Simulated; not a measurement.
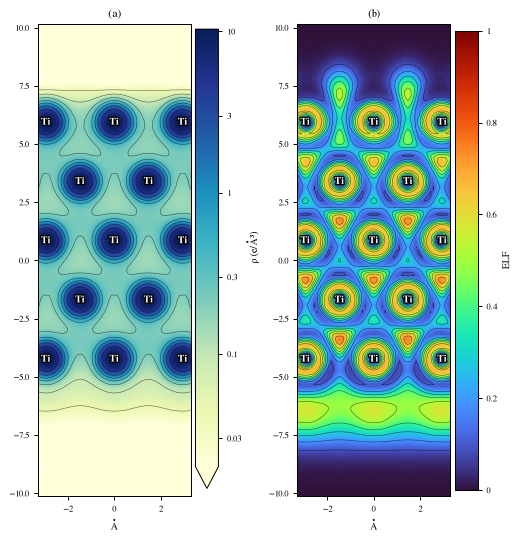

Figure. Ti (slab). (a) valence charge density (pseudo); (b) electron localisation function on the (010) plane of the calculation cell, a cut from vacuum to vacuum.

Not relaxed (largest force component 1.2 eV/Å); computed without spin polarisation.

Level of theory: DFT PBE, scalar-relativistic, plane waves, PAW.

In a PAW calculation such maps are meaningful between the atoms, not at the nuclei.

**What do the fields say about this system?**

- The section cuts through Ti sites.
- Ti–Ti (2.94 Å): the density is about 0.18 e/Å³ at the midpoint; the ELF is about 0.25 at the midpoint; no localised pair shows between them.
- The density dies away to nearly zero in the vacuum.
- The features right at Ti lie inside the PAW spheres, where the map follows smoothed inner orbitals and isn't to be read closely.

**Does the calculation make it a metal, or give it a gap?**

It has no gap at the Fermi level in this calculation.

The PBE single point behind this (10 atoms in its input) needed 2.4 min of wall time on one thread of Intel Xeon at 2.7 GHz, with a peak memory of 0.9 GiB. The host was shared with other jobs. The program was a development build.
